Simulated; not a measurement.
## CdGeAs$_{2}$: band-structure calculation (part 2 of 2)

The same run, continued: CdGeAs$_{2}$ (8 atoms in the cell); DFT LDA, scalar-relativistic, plane waves, PAW, no spin polarisation; cutoff 420 eV, 8×8×8 k-mesh, Gaussian smearing of 0.01 eV. The structure derives from a Materials Project entry.

## Output, continued
```
  k-point 58: bands = ["-94.3367", "-94.3367", "-55.4906", "-55.4906", "-55.4648", "-55.4648", "-55.4646", "-55.4646", "-27.7467", "-27.7467", "-27.7463", "-27.7463", "-27.7453", "-27.7453", "-27.7449", "-27.7449", "-27.6841", "-27.6841", "-27.6838", "-27.6838", "-27.6559", "-27.6559", "-27.6552", "-27.6552", "-27.6419", "-27.6419", "-27.6418", "-27.6418", "-17.2302", "-17.2302", "-17.2278", "-17.2278", "-17.2232", "-17.2232", "-17.2089", "-17.2089", "-17.2059", "-17.2059", "-4.2167", "-4.2167", "-2.9657", "-2.9657", "-0.7817", "-0.7817", "-0.5360", "-0.5360", "-0.4853", "-0.4853", "-0.4246", "-0.4246", "-0.3365", "-0.3365", "0.5099", "0.5099", "4.1085", "4.1085", "4.4730", "4.4730", "5.4408", "5.4408", "5.9216", "5.9216", "6.7412", "6.7412", "8.9664", "8.9664", "9.2471", "9.2471", "10.2378", "10.2378", "10.5571", "10.5571", "13.3506", "13.3506", "13.6123", "13.6123", "14.6672", "14.6672", "15.9146", "15.9146", "16.9168", "16.9168", "16.9869", "16.9869"]
--- Löwdin populations: 8 sites ---
  site symbol       q [e]
     0     Cd     18.8362
     1     Cd     18.8362
     2     Ge     13.7645
     3     Ge     13.7645
     4     As     15.5567
     5     As     15.5567
     6     As     15.5567
     7     As     15.5567
  spilling = 0.004469 (of n_electrons = 128.000000)
--- Bader charges: 8 sites ---
  site symbol  charge [e]  shift [e]
     0     Cd      0.3954     0.0013
     1     Cd      0.3953     0.0013
     2     Ge      0.4243     0.0003
     3     Ge      0.4243     0.0003
     4     As     -0.4098     0.0008
     5     As     -0.4098     0.0008
     6     As     -0.4098     0.0008
     7     As     -0.4098     0.0008
  estimated error of the sums over rays = 4.3e-4 e
```

## File bader_charges.tsv
```
# site	symbol	x_ang	y_ang	z_ang	partial_charge_e	electrons	volume_ang3	relative_density_drop	shared_charge_e	partial_wave_shift_e
# quadrature_error_electrons = 4.3e-4
0	Cd	3.0242	0.0000	2.8710	0.39535	47.60465	25.18	-	0.39535	0.00127
1	Cd	0.0000	0.0000	5.7420	0.39534	47.60466	25.18	-	0.39534	0.00127
2	Ge	0.0000	0.0000	0.0000	0.42431	31.57569	21.21	-	0.42431	0.00029
3	Ge	0.0000	3.0242	2.8710	0.42427	31.57573	21.21	-	0.42427	0.00029
4	As	1.3503	4.5363	1.4355	-0.40981	33.40981	29.32	-	-0.40981	0.00078
5	As	1.5121	1.6738	4.3065	-0.40983	33.40983	29.32	-	-0.40983	0.00078
6	As	1.6738	-1.5121	7.1775	-0.40981	33.40981	29.32	-	-0.40981	0.00078
7	As	1.5121	1.3503	-1.4355	-0.40983	33.40983	29.32	-	-0.40983	0.00078
```

## File populations.tsv
```
# site	symbol	l	j	q
# orbitals = lowdin
# n_electrons = 128.000000
# spilling = 0.004469
0	Cd	0_4S	-	1.993987
0	Cd	0_5S	-	0.884120
0	Cd	1_4P	-	5.997356
0	Cd	2_4D	-	9.960714
1	Cd	0_4S	-	1.993987
1	Cd	0_5S	-	0.884120
1	Cd	1_4P	-	5.997356
1	Cd	2_4D	-	9.960714
2	Ge	0_4S	-	1.411592
2	Ge	1_4P	-	2.354994
2	Ge	2_3D	-	9.997913
3	Ge	0_4S	-	1.411592
3	Ge	1_4P	-	2.354994
3	Ge	2_3D	-	9.997913
4	As	0_4S	-	1.729528
4	As	1_4P	-	3.828425
4	As	2_3D	-	9.998712
5	As	0_4S	-	1.729528
5	As	1_4P	-	3.828425
5	As	2_3D	-	9.998712
6	As	0_4S	-	1.729528
6	As	1_4P	-	3.828425
6	As	2_3D	-	9.998712
7	As	0_4S	-	1.729528
7	As	1_4P	-	3.828425
7	As	2_3D	-	9.998712
```

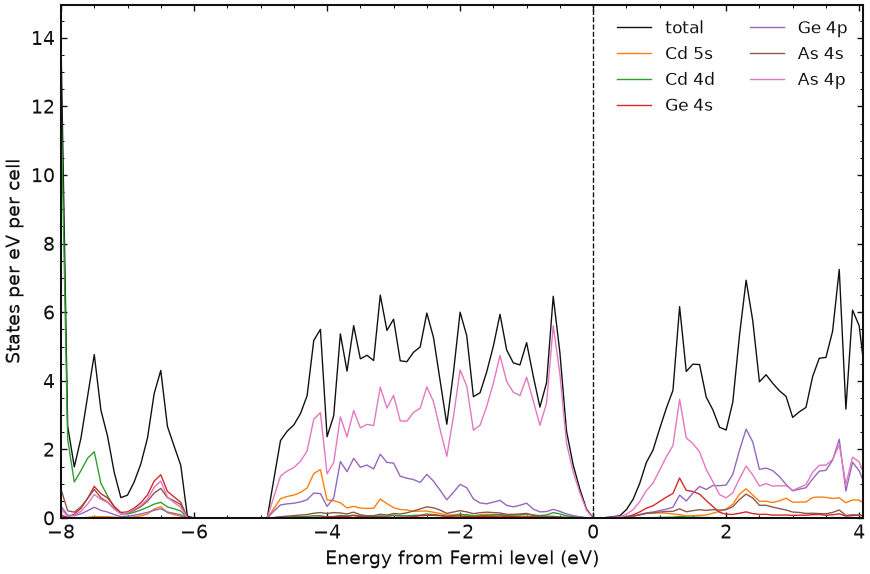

**Figure 1.** Density of states (projected on Löwdin-orthogonalised atomic shells), with energies from the Fermi level.

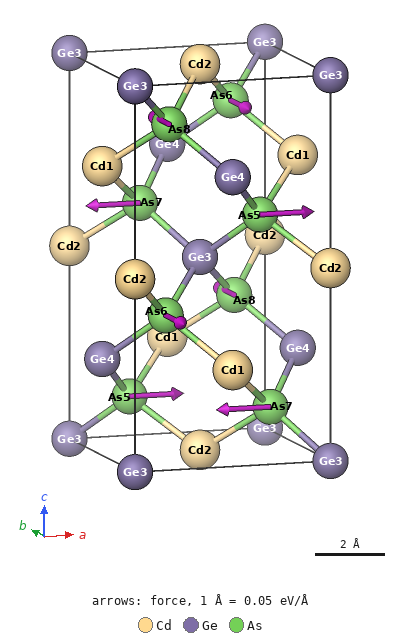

**Figure 2.** Forces on the atoms as pink arrows (ball-and-stick view of the cell 2 times as large as that of the calculation, set on its symmetry axes, seen slightly off an axis; atoms are numbered from 1 in the order of the input). The largest act on all 4 As atoms (0.08 eV/Å). The geometry is not a stationary point of this energy.

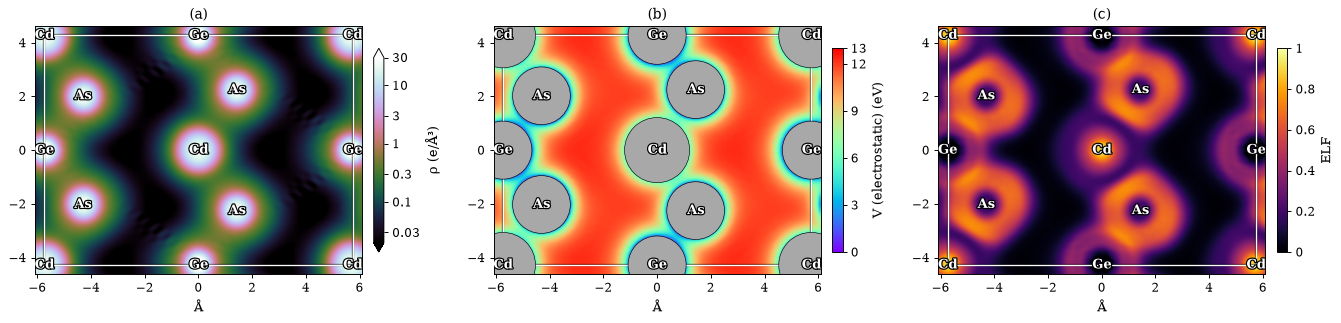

**Figure 3.** (a) valence pseudo-density; (b) electrostatic potential energy of an electron; (c) electron localisation function on the (110) plane of the conventional cell. Grey discs, where drawn, cover atomic cores. Atoms in the plane: Cd, Ge and As. Cd–As (2.67 Å): the density is about 0.36 e/Å³ at the midpoint; the ELF peaks at about 0.75 in the valence shell of As, 1.0 Å from its nucleus, and drops to about 0.20 between the two atoms. Away from the nuclei the density in this plane falls to 0.007 e/Å³ at its lowest. The strong features right at Cd lie inside the PAW spheres (semicore, d or f shells) and say nothing about bonding. Outside the cores the potential energy rises away from the atoms and is highest about 2.4 Å from the nearest atoms; outside the discs it spans about 11 eV, and its zero is arbitrary. The plotted fields are those of the smooth pseudo-waves, so they aren't physical inside the PAW spheres.

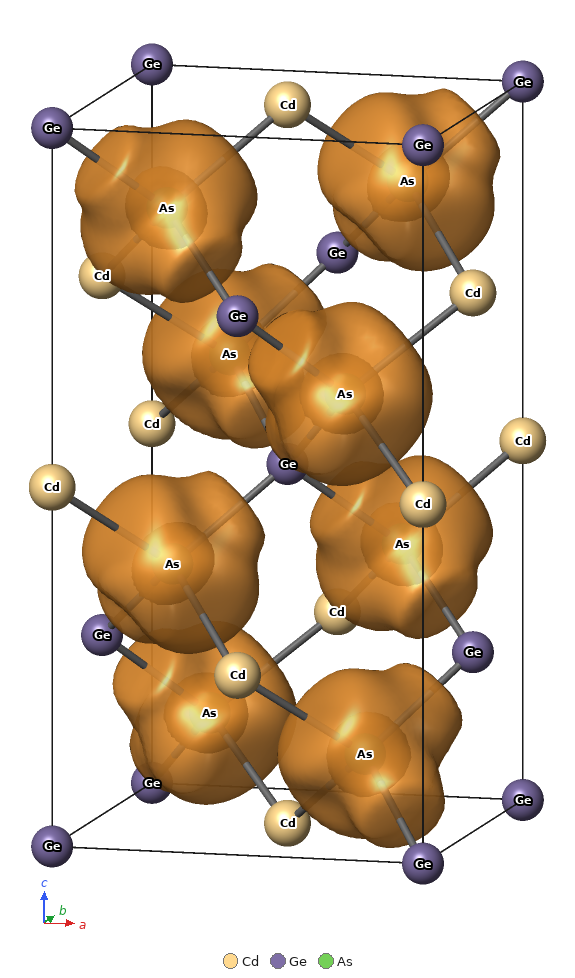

**Figure 4.** Isosurface of the ELF at 0.55 (orange), seen slightly off an axis. Core shells and regions of very low density are left out. Sticks mark near contacts. The outline is the cell set on symmetry axes. Cd–As (2.67 Å): the ELF peaks at about 0.75 in the valence shell of As, 0.9 Å from its nucleus, and drops to about 0.20 between the two atoms.

The run was set up as follows.

## The input
```yaml
crystal:
  lattice:
    - [-3.0241679118, 3.0241679118, 5.7419814829]
    - [3.0241679118, -3.0241679118, 5.7419814829]
    - [3.0241679118, 3.0241679118, -5.7419814829]
  atoms:
    - { symbol: Cd, position: [0.25, 0.75, 0.5] }
    - { symbol: Cd, position: [0.5, 0.5, 0.0] }
    - { symbol: Ge, position: [0.0, 0.0, 0.0] }
    - { symbol: Ge, position: [0.75, 0.25, 0.5] }
    - { symbol: As, position: [0.875, 0.3482587038, 0.9732587038] }
    - { symbol: As, position: [0.6517412962, 0.625, 0.5267412962] }
    - { symbol: As, position: [0.375, 0.9017412962, 0.0267412962] }
    - { symbol: As, position: [0.0982587038, 0.125, 0.4732587038] }
basis:
  ecutwfc: 420
kpoints:
  mp_grid: { grid: [8, 8, 8] }
  band_path:
    path:
      - [[0.0, 0.0, 0.0], [0.0, 0.0, 0.5], [0.25, 0.25, 0.25], [0.0, 0.5, 0.0], [0.0, 0.0, 0.0], [0.5, 0.5, -0.5], [0.31934709, 0.68065291, -0.31934709]]
      - [[-0.31934709, 0.31934709, 0.31934709], [0.0, 0.0, 0.0]]
      - [[0.0, 0.0, 0.5], [-0.13869418, 0.13869418, 0.5]]
      - [[0.5, 0.5, -0.13869418], [0.5, 0.5, -0.5]]
    npoints: 14
hamiltonian:
  xc: lda
scf:
  occupations: { method: gaussian, width: 0.01 }
  n_extra_bands: 20
output:
  forces: true
  stress: true
  eigenvalues: true
  populations: true
  dos: { projected: true, de: 0.02, nscf_kmesh: { grid: [12, 12, 12] } }
  bader: true
  write_density: true
  write_potential: true
  elf: true
  volumetric_format: npy
```

Launch command:
```bash
dft run input.yaml --threads 2 --pin off --max-ram 5120MiB --backend cpu --events-out ev --progress --plain --runs-dir out
```

## Summary

```csv
quantity,value
outcome,converged
space group (tolerance 0.01 Å),I-42d (122)
electrons treated,128
free energy,−43762.0717 eV
Fermi energy,7.711 eV
gap on the k-point mesh,0.12 eV
gap on the band path,0.03 eV
pressure,−4.41 GPa
largest force (length of the vector),0.085 eV/Å
hardware,"2 threads of Arm Neoverse V1, 24 GiB of memory available, shared host"
wall time,5.9 min (CPU time 12 min)
peak memory,1.8 GiB
```
